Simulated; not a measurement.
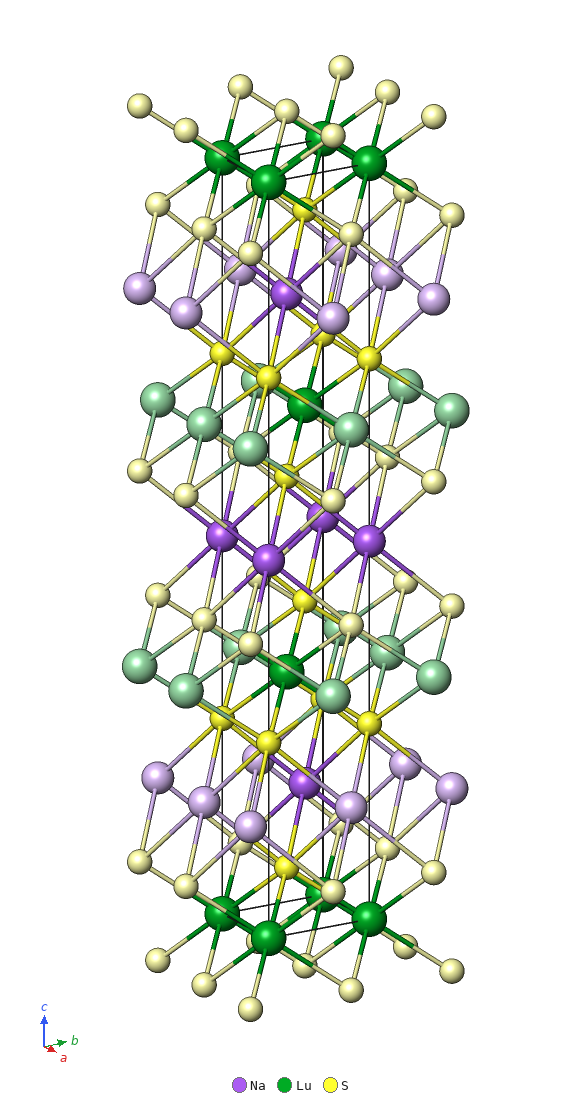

Crystal structure, ball-and-stick style, seen slightly off an axis. One conventional unit cell is outlined, and atoms on its boundary appear in each equivalent place. Bonds that leave the box are completed with the atoms at their other ends, in fainter colours.

The box has a = 3.89 Å, b = 3.89 Å, c = 19.82 Å, α = 90.00°, β = 90.00°, γ = 120.00°.

The composition is NaLuS2.

Question: To which lattice type does it belong?

Answer: Rhombohedral (trigonal R) lattice; the crystal system is trigonal.

Question: Determine the space group.

Answer: R-3m (No. 166), with Na on 3b, Lu on 3a and S on 6c.

Question: To which structure type does it belong?

Answer: Α-NaFeO₂ type.

Question: Give the coordination environment of Na.

Answer: Each Na has six S in a distorted octahedral arrangement at about 2.9 Å.

Question: Give the coordination environment of S.

Answer: Three Na and three Lu in a distorted octahedral arrangement (about 2.9 Å to Na, 2.7 Å to Lu).

Question: What is the topology of the bonding, in broad terms?

Answer: With all bonds counted the structure is a three-dimensional framework. Leaving out the bonds to Na, what remains is LuS2 layers parallel to (001).

The cell started as a measured structure from the Crystallography Open Database. Earlier steps of the study may have refined or changed the cell and positions. It was run through an electronic-structure code as a DFT input.

Run time: the PBE band structure behind this (4 atoms in its input) took 6.1 s on 2 threads of AMD EPYC 7R43 (Zen 3). Launch command: `dft run input.yaml --threads 2 --pin off --max-ram 2211MiB --backend cpu --events-out ev --progress --plain --runs-dir out`. The host was shared with other jobs. The program was a development build.
